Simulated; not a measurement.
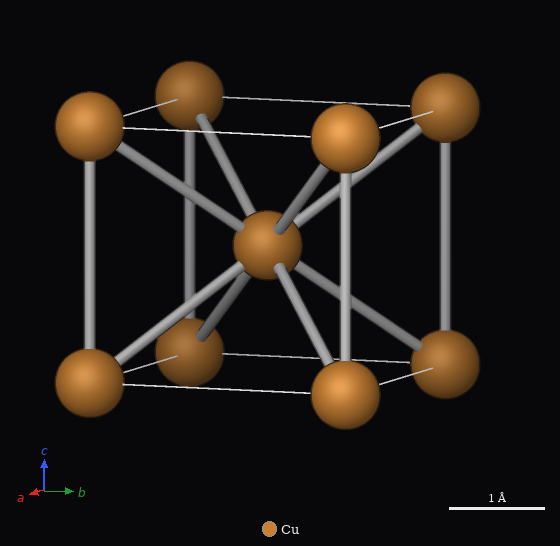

This is a crystal of Cu (set up in I4/mmm). A ball-and-stick model of the conventional cell (2 times the calculation's cell), seen slightly off an axis. Lengths and directions refer to the drawn axes.

Method: DFT PBEsol, scalar-relativistic, plane waves, PAW. Set-up: plane-wave cutoff 420 eV; occupations gaussian; smearing width 0.1 eV; no spin polarisation. The k-mesh is chosen for each cell (20×20×20, 18×18×18).

The variant: Every copper atom is replaced by silver, which gives Ag. Cell and atoms are relaxed again (to zero pressure within 0.1 GPa, forces under 0.01 eV/Å).

Question: Predict the response.

Answer: The volume per atom goes from 11.36 to 16.80 Å³. Cell: a = b 2.890 → 3.349 Å (+15.9 %), c 2.720 → 2.995 Å (+10.1 %). Volume +47.9 %. The space group stays I4/mmm (No. 139).

The changed structure in the same view:

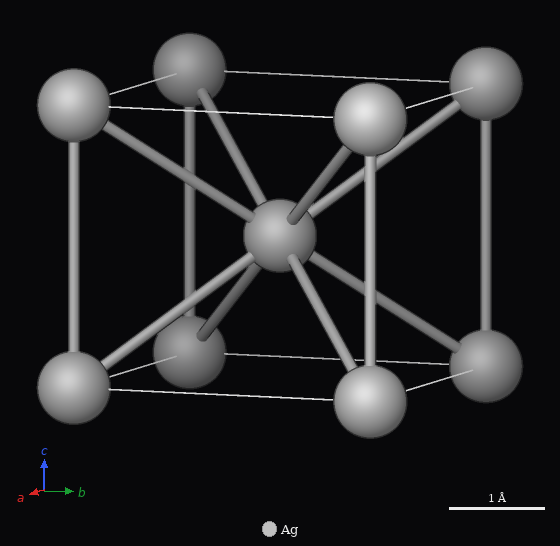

Of two of the runs behind this (PBEsol cell relaxation), the shorter took 12 s of wall time and the longer 20 s, on one thread of Intel Xeon 6975P-C (Granite Rapids). The hosts were shared with other jobs. The program was a development build.
